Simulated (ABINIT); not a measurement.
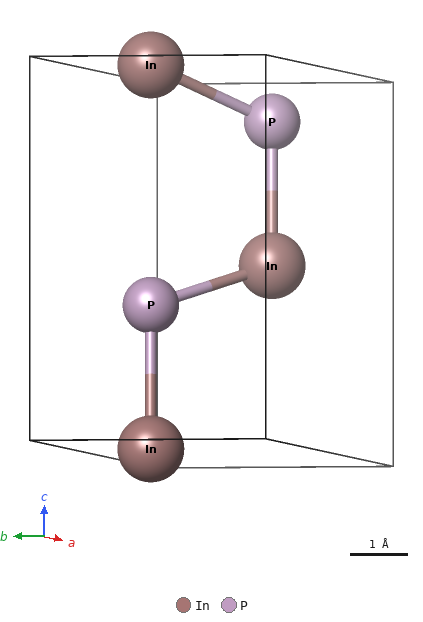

Figure 1. The structure (ball-and-stick view of the cell of the calculation, seen at an oblique angle). Near neighbours in the crystal (not all of them lie inside the picture): In has 4 P at 2.55 to 2.56 Å; P has 4 In at 2.55 to 2.56 Å.

# InP: single-point calculation

- system: InP (P6₃mc, 4 atoms in the cell)
- method: Kohn-Sham DFT of a periodic cell, LDA, PseudoDojo NC SR LDA v0.4.1 standard, no spin polarisation (ABINIT 10.8.3)

The structure derives from a Materials Project entry.

**Log**
```
.Version 10.8.3 of ABINIT
 Symmetries : space group P6_3 m c (#186); Bravais hP (primitive hexag.)
================================================================================
 Values of the parameters that define the memory need of the present run
     intxc =       0    ionmov =       0      iscf =       7    lmnmax =       6
     lnmax =       6     mgfft =      75  mpssoang =       3    mqgrid =    3681
     natom =       4  nloc_mem =       1    nspden =       1   nspinor =       1
    nsppol =       1      nsym =      12    n1xccc =    2501    ntypat =       2
    occopt =       6   xclevel =       1
       mpw =        8413          nfft =      172800          nkpt =          14
================================================================================
================================================================================

--------------------------------------------------------------------------------
------------- Echo of variables that govern the present computation ------------
--------------------------------------------------------------------------------
 -outvars: echo values of preprocessed input variables --------
            acell      1.0000000000E+00  1.0000000000E+00  1.0000000000E+00 Bohr
              amu      1.14820000E+02  3.09737620E+01
             ecut      4.00000000E+01 Hartree
           enunit           2
              ixc           7
         kptrlatt        6    0    0      0    6    0      0    0    3
          kptrlen      3.87771238E+01
            natom           4
            nband          22
            ngfft          48      48      75
             nkpt          14
            nstep         100
             nsym          12
           ntypat           2
           occopt           6
           prtden           0
        prtebands           0
           prteig           0
            prtwf           0
            rprim      7.8765875919E+00  0.0000000000E+00  0.0000000000E+00
                      -3.9382937958E+00  6.8213249496E+00  0.0000000000E+00
                       0.0000000000E+00  0.0000000000E+00  1.2925707927E+01
          spgroup         186
           tolvrs      1.00000000E-10
           tsmear      3.67493000E-03 Hartree
            typat      1  1  2  2
           xangst      7.4144802340E-10  2.4064598073E+00  1.3423504095E-03
                       2.0840553260E+00  1.2032299042E+00  3.4213373831E+00
                       7.4144802340E-10  2.4064598073E+00  2.5636607705E+00
                       2.0840553260E+00  1.2032299042E+00  5.9836558032E+00
            xcart      1.4011337008E-09  4.5475499687E+00  2.5366746390E-03
                       3.9382937973E+00  2.2737749855E+00  6.4653906384E+00
                       1.4011337008E-09  4.5475499687E+00  4.8446167360E+00
                       3.9382937973E+00  2.2737749855E+00  1.1307470700E+01
             xred      3.3333333367E-01  6.6666666701E-01  1.9625034491E-04
                       6.6666666700E-01  3.3333333367E-01  5.0019625034E-01
                       3.3333333367E-01  6.6666666701E-01  3.7480475059E-01
                       6.6666666700E-01  3.3333333367E-01  8.7480475059E-01
            znucl       49.00000   15.00000

================================================================================

 chkinp: Checking input parameters for consistency.

================================================================================
== DATASET  1 ==================================================================

--- !DatasetInfo
iteration_state: {dtset: 1, }
dimensions: {natom: 4, nkpt: 14, mband: 22, nsppol: 1, nspinor: 1, nspden: 1, mpw: 8413, }
cutoff_energies: {ecut:  40.0, pawecutdg:  -1.0, }
electrons: {nelect:   3.60000000E+01, charge:   0.00000000E+00, occopt:   6.00000000E+00, tsmear:   3.67493000E-03, }
meta: {optdriver: 0, ionmov: 0, optcell: 0, iscf: 7, paral_kgb: 0, }
...

 Exchange-correlation functional for the present dataset will be:
  LDA: Perdew-Wang 92 LSD fit to Ceperley-Alder data - ixc=7
  J.P.Perdew and Y.Wang, PRB 45, 13244 (1992)

 Real(R)+Recip(G) space primitive vectors, cartesian coordinates (Bohr,Bohr^-1):
 R(1)=  7.8765876  0.0000000  0.0000000  G(1)=  0.1269585  0.0732995  0.0000000
 R(2)= -3.9382938  6.8213249  0.0000000  G(2)=  0.0000000  0.1465991  0.0000000
 R(3)=  0.0000000  0.0000000 12.9257079  G(3)=  0.0000000  0.0000000  0.0773652
 Unit cell volume ucvol=  6.9448230E+02 bohr^3
 Angles (23,13,12)=  9.00000000E+01  9.00000000E+01  1.20000000E+02 degrees

 getcut: wavevector=  0.0000  0.0000  0.0000  ngfft=  48  48  75
         ecut(hartree)=     40.000   => boxcut(ratio)=   2.01086

--- Pseudopotential description ------------------------------------------------
- pspini: atom type   1  psp file is ./In.upf
12 -1012 2 -1 1894                            pspcod,pspxc,lmax,lloc,mmax
     nproj     2     2     2

- pspini: atom type   2  psp file is ./P.upf
12 -1012 2 -1 1298                            pspcod,pspxc,lmax,lloc,mmax
     nproj     2     2     2

   2.32374206E+03                                ecore*ucvol(ha*bohr**3)
--------------------------------------------------------------------------------

================================================================================

--- !BeginCycle
iteration_state: {dtset: 1, }
solver: {iscf: 7, nstep: 100, nline: 4, wfoptalg: 0, }
tolerances: {tolvrs: 1.00E-10, }
...

     iter   Etot(hartree)      deltaE(h)  residm     vres2
 ETOT  1  -144.86464106923    -1.449E+02 4.971E-01 9.019E+02
 ETOT  2  -146.35157552010    -1.487E+00 1.519E-02 6.239E+02
 ETOT  3  -146.43026515632    -7.869E-02 3.269E-03 4.461E+01
 ETOT  4  -146.43563112872    -5.366E-03 2.109E-03 8.832E-01
 ETOT  5  -146.43570336454    -7.224E-05 7.264E-04 2.274E-01
 ETOT  6  -146.43573262710    -2.926E-05 8.403E-04 1.105E-02
 ETOT  7  -146.43573622593    -3.599E-06 3.669E-04 7.346E-05
 ETOT  8  -146.43573623741    -1.147E-08 3.700E-04 3.180E-06
 ETOT  9  -146.43573623803    -6.246E-10 1.490E-04 1.349E-07
 ETOT 10  -146.43573623806    -3.357E-11 1.408E-04 1.016E-08
 ETOT 11  -146.43573623806     4.832E-13 5.656E-05 2.524E-10
 ETOT 12  -146.43573623806    -1.307E-12 5.336E-05 9.319E-12

 At SCF step   12       vres2   =  9.32E-12 < tolvrs=  1.00E-10 =>converged.

 Cartesian components of stress tensor (hartree/bohr^3)
  sigma(1 1)=  9.34705970E-05  sigma(3 2)=  0.00000000E+00
  sigma(2 2)=  9.34705972E-05  sigma(3 1)=  0.00000000E+00
  sigma(3 3)=  9.23805151E-05  sigma(2 1)= -1.08001903E-13

--- !ResultsGS
iteration_state: {dtset: 1, }
comment   : Summary of ground state results
lattice_vectors:
- [  7.8765876,   0.0000000,   0.0000000, ]
- [ -3.9382938,   6.8213249,   0.0000000, ]
- [  0.0000000,   0.0000000,  12.9257079, ]
lattice_lengths: [   7.87659,    7.87659,   12.92571, ]
lattice_angles: [ 90.000,  90.000, 120.000, ] # degrees, (23, 13, 12)
lattice_volume:   6.9448230E+02
convergence: {deltae: -1.307E-12, res2:  9.319E-12, residm:  5.336E-05, diffor: null, }
etotal    :  -1.46435736E+02
entropy   :   0.00000000E+00
fermie    :   1.63921074E-01
cartesian_stress_tensor: # hartree/bohr^3
- [  9.34705970E-05,  -1.08001903E-13,   0.00000000E+00, ]
- [ -1.08001903E-13,   9.34705972E-05,   0.00000000E+00, ]
- [  0.00000000E+00,   0.00000000E+00,   9.23805151E-05, ]
pressure_GPa:  -2.7393E+00
xred      :
- [  3.3333E-01,   6.6667E-01,   1.9625E-04, In]
- [  6.6667E-01,   3.3333E-01,   5.0020E-01, In]
- [  3.3333E-01,   6.6667E-01,   3.7480E-01,  P]
- [  6.6667E-01,   3.3333E-01,   8.7480E-01,  P]
cartesian_forces: # hartree/bohr
- [ -4.61503285E-28,   4.24344777E-28,  -5.64873500E-05, ]
- [ -3.24761571E-28,  -9.17768936E-28,  -5.64873500E-05, ]
- [  3.58947000E-28,   5.82240508E-28,   5.64873500E-05, ]
- [  4.27317857E-28,  -8.88163487E-29,   5.64873500E-05, ]
force_length_stats: {min:   5.64873500E-05, max:   5.64873500E-05, mean:   5.64873500E-05, }
...

 Integrated electronic density in atomic spheres:
 ------------------------------------------------
 Atom  Sphere_radius  Integrated_density
    1        2.00000          9.89926856
    2        2.00000          9.89875793
    3        2.00000          2.73331259
    4        2.00000          2.73882519
================================================================================

 ----iterations are completed or convergence reached----

 Mean square residual over all n,k,spin=   69.844E-08; max=  53.358E-06
 reduced coordinates (array xred) for    4 atoms
       0.333333333669      0.666666667007      0.000196250345
       0.666666667002      0.333333333674      0.500196250345
       0.333333333669      0.666666667007      0.374804750592
       0.666666667002      0.333333333674      0.874804750592
 rms dE/dt=  4.2155E-04; max dE/dt=  7.3011E-04; dE/dt below (all hartree)
    1       0.000000000000     -0.000000000000      0.000730106082
    2       0.000000000000      0.000000000000      0.000730106082
    3       0.000000000000      0.000000000000     -0.000730171894
    4      -0.000000000000      0.000000000000     -0.000730171894

 cartesian coordinates (angstrom) at end:
    1      0.00000000074145     2.40645980725725     0.00134235040954
    2      2.08405532595855     1.20322990424275     3.42133738310000
    3      0.00000000074145     2.40645980725725     2.56366077050954
    4      2.08405532595855     1.20322990424275     5.98365580320000

 cartesian forces (hartree/bohr) at end:
    1     -0.00000000000000     0.00000000000000    -0.00005648735004
    2     -0.00000000000000    -0.00000000000000    -0.00005648735004
    3      0.00000000000000     0.00000000000000     0.00005648735004
    4      0.00000000000000    -0.00000000000000     0.00005648735004
 frms,max,avg= 3.2612987E-05 5.6487350E-05   0.000E+00  0.000E+00  2.546E-09 h/b

 cartesian forces (eV/Angstrom) at end:
    1     -0.00000000000000     0.00000000000000    -0.00290469632753
    2     -0.00000000000000    -0.00000000000000    -0.00290469632753
    3      0.00000000000000     0.00000000000000     0.00290469632753
    4      0.00000000000000    -0.00000000000000     0.00290469632753
 frms,max,avg= 1.6770272E-03 2.9046963E-03   0.000E+00  0.000E+00  1.309E-07 e/A
 length scales=  1.000000000000  1.000000000000  1.000000000000 bohr
              =  0.529177210544  0.529177210544  0.529177210544 angstroms
 Fermi (or HOMO) energy (hartree) =   0.16392   Average Vxc (hartree)=  -0.35509
 Eigenvalues (hartree) for nkpt=  14  k points:
 kpt#   1, nband= 22, wtk=  0.00926, kpt=  0.0000  0.0000  0.0000 (reduced coord)
  -0.37488   -0.37083   -0.37061   -0.37061   -0.36984   -0.36984   -0.36619   -0.36619
  -0.36500   -0.36500   -0.26966   -0.20779   -0.06072    0.11397    0.11397    0.14756
   0.15157    0.15157    0.16702    0.18848    0.29189    0.29190
      occupation numbers for kpt#   1
   2.00000    2.00000    2.00000    2.00000    2.00000    2.00000    2.00000    2.00000
   2.00000    2.00000    2.00000    2.00000    2.00000    2.00000    2.00000    2.00000
   2.00002    2.00002   -0.00004    0.00000    0.00000    0.00000
 prteigrs : prtvol=0 or 1, do not print more k-points.

 Fermi (or HOMO) energy (eV) =   4.46052   Average Vxc (eV)=  -9.66260
 Eigenvalues (   eV  ) for nkpt=  14  k points:
 kpt#   1, nband= 22, wtk=  0.00926, kpt=  0.0000  0.0000  0.0000 (reduced coord)
 -10.20098  -10.09079  -10.08482  -10.08482  -10.06399  -10.06399   -9.96456   -9.96456
  -9.93222   -9.93222   -7.33776   -5.65417   -1.65238    3.10116    3.10116    4.01539
   4.12448    4.12448    4.54472    5.12889    7.94274    7.94308
 prteigrs : prtvol=0 or 1, do not print more k-points.

--- !EnergyTerms
iteration_state     : {dtset: 1, }
comment             : Components of total free energy in Hartree
kinetic             :  8.84105589082869E+01
hartree             :  3.71465169306880E+01
xc                  : -4.35383277051350E+01
Ewald energy        : -8.89734516016591E+01
psp_core            :  3.34600615148531E+00
local_psp           : -1.15383986505976E+02
non_local_psp       : -2.74430543950225E+01
internal            : -1.46435738217333E+02
'-kT*entropy'       :  1.97926849128824E-06
total_energy        : -1.46435736238064E+02
total_energy_eV     : -3.98471937898856E+03
band_energy         : -7.66941669067617E+00
...

 Cartesian components of stress tensor (hartree/bohr^3)
  sigma(1 1)=  9.34705970E-05  sigma(3 2)=  0.00000000E+00
  sigma(2 2)=  9.34705972E-05  sigma(3 1)=  0.00000000E+00
  sigma(3 3)=  9.23805151E-05  sigma(2 1)= -1.08001903E-13

-Cartesian components of stress tensor (GPa)         [Pressure= -2.7393E+00 GPa]
- sigma(1 1)=  2.74999991E+00  sigma(3 2)=  0.00000000E+00
- sigma(2 2)=  2.74999991E+00  sigma(3 1)=  0.00000000E+00
- sigma(3 3)=  2.71792859E+00  sigma(2 1)= -3.17752568E-09

== END DATASET(S) ==============================================================
================================================================================

 -outvars: echo values of variables after computation  --------
            acell      1.0000000000E+00  1.0000000000E+00  1.0000000000E+00 Bohr
           etotal     -1.4643573624E+02
            fcart     -4.6150328538E-28  4.2434477706E-28 -5.6487350045E-05
                      -3.2476157119E-28 -9.1776893639E-28 -5.6487350045E-05
                       3.5894699974E-28  5.8224050803E-28  5.6487350045E-05
                       4.2731785683E-28 -8.8816348693E-29  5.6487350045E-05
            rprim      7.8765875919E+00  0.0000000000E+00  0.0000000000E+00
                      -3.9382937958E+00  6.8213249496E+00  0.0000000000E+00
                       0.0000000000E+00  0.0000000000E+00  1.2925707927E+01
           strten      9.3470597012E-05  9.3470597182E-05  9.2380515057E-05
                       0.0000000000E+00  0.0000000000E+00 -1.0800190280E-13
           xangst      7.4144802340E-10  2.4064598073E+00  1.3423504095E-03
                       2.0840553260E+00  1.2032299042E+00  3.4213373831E+00
                       7.4144802340E-10  2.4064598073E+00  2.5636607705E+00
                       2.0840553260E+00  1.2032299042E+00  5.9836558032E+00
             xred      3.3333333367E-01  6.6666666701E-01  1.9625034491E-04
                       6.6666666700E-01  3.3333333367E-01  5.0019625034E-01
                       3.3333333367E-01  6.6666666701E-01  3.7480475059E-01
                       6.6666666700E-01  3.3333333367E-01  8.7480475059E-01
 Calculation completed.
```

This output came from the following input.

**Input file**
```
# Pseudopotentials
pp_dirpath "./"
pseudos "In.upf, P.upf"

# Structure
acell 3*1.0
rprim
     7.8765875919     0.0000000000     0.0000000000
    -3.9382937958     6.8213249496     0.0000000000
     0.0000000000     0.0000000000    12.9257079275
ntypat 2
znucl 49 15
natom 4
typat 1 1 2 2
xcart
    -0.0000000002     2.4064598078     0.0013423481
     2.0840553269     1.2032299037     3.4213373831
    -0.0000000002     2.4064598078     2.5636607682
     2.0840553269     1.2032299037     5.9836558032 Angstrom

# Plane-wave basis
ecut 40.0

# k points
kptopt 1
ngkpt 6 6 3
nshiftk 1
shiftk 0.0 0.0 0.0

# Exchange and correlation
ixc 7

# Bands and occupations
nband 22
occopt 6
tsmear 0.00367493

# SCF cycle
nstep 100
tolvrs 1.0e-10

# Output
iomode 3
prtwf 0
prtden 0
prteig 0
prtebands 0
enunit 2
```

Command:
```bash
abinit run.abi > log 2>&1
```

**Key numbers**

| quantity | value |
| --- | --- |
| outcome | converged |
| space group (tolerance 0.01 Å) | P6₃mc (186) |
| electrons treated | 36 |
| free energy | −3984.7194 eV |
| Fermi energy | 4.461 eV |
| gap on the k-point mesh | 0.42 eV |
| pressure | −2.74 GPa |
| largest force (length of the vector) | 0.003 eV/Å |
| hardware | 1 thread of Arm Neoverse V1, 24 GiB of memory available, shared host |
| wall time | 1.8 min |
| peak memory | 0.13 GiB |
